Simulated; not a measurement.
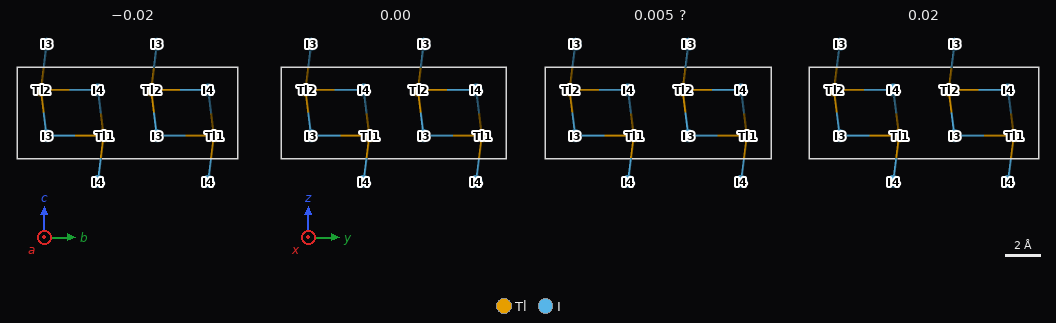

Crystalline TlI (Cmcm): the cell is strained along y alone, with the atoms kept at their fractional coordinates. x, y and z are the Cartesian axes of the input. The picture is a ball-and-stick view of the conventional cell (2 times the calculation's cell), repeated 1 × 1 × 1 with one cell outlined, seen along the a axis. Lengths and directions refer to the drawn axes.

Method: DFT PBE+D3(BJ), scalar-relativistic, plane waves, PAW. (plane-wave cutoff 420 eV; k-point mesh 6 × 6 × 6; occupations gaussian; smearing width 0.05 eV; no spin polarisation). Energies (free energies at the smearing named) are counted from the cell as listed in its source, which wasn't relaxed.

```
strain  energy change (meV/atom)
−0.020                      1.42
−0.010                      0.19
 0.000                      0.00
 0.005                         ?
 0.015                      1.39
 0.020                      2.24
```

> One row is withheld. What is its energy?

A straight line between the two neighbours gives 0.46 meV/atom. A cubic through the four nearest rows (−0.010, 0.000, 0.015, 0.020) gives, with Lagrange weights, (−0.1000)(0.19) + (0.7500)(0.00) + (0.6000)(1.39) + (−0.2500)(2.24) = 0.25 meV/atom. The calculation gives 0.26 meV/atom, so the cubic is 0.01 meV/atom too low and the straight line 0.20 meV/atom too high, as the curve bends upwards here.

The whole profile:

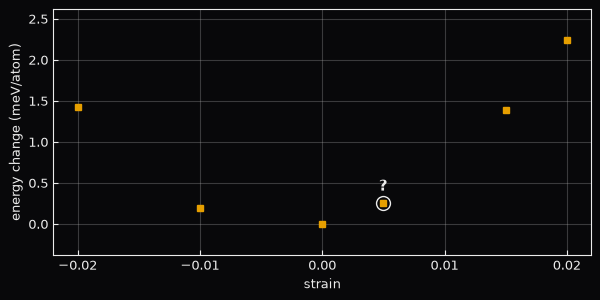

Cost: 6 of the runs behind this (PBE+D3(BJ) single point; inputs of 4 atoms) needed 7 to 7.9 s of wall time each (median 7.5 s), on one thread (processor not recorded). Launch command: `dft run input.yaml --threads 1 --pin off --max-ram 1228MiB --backend cpu --events-out ev --progress --plain --runs-dir out`. The program was a development build.
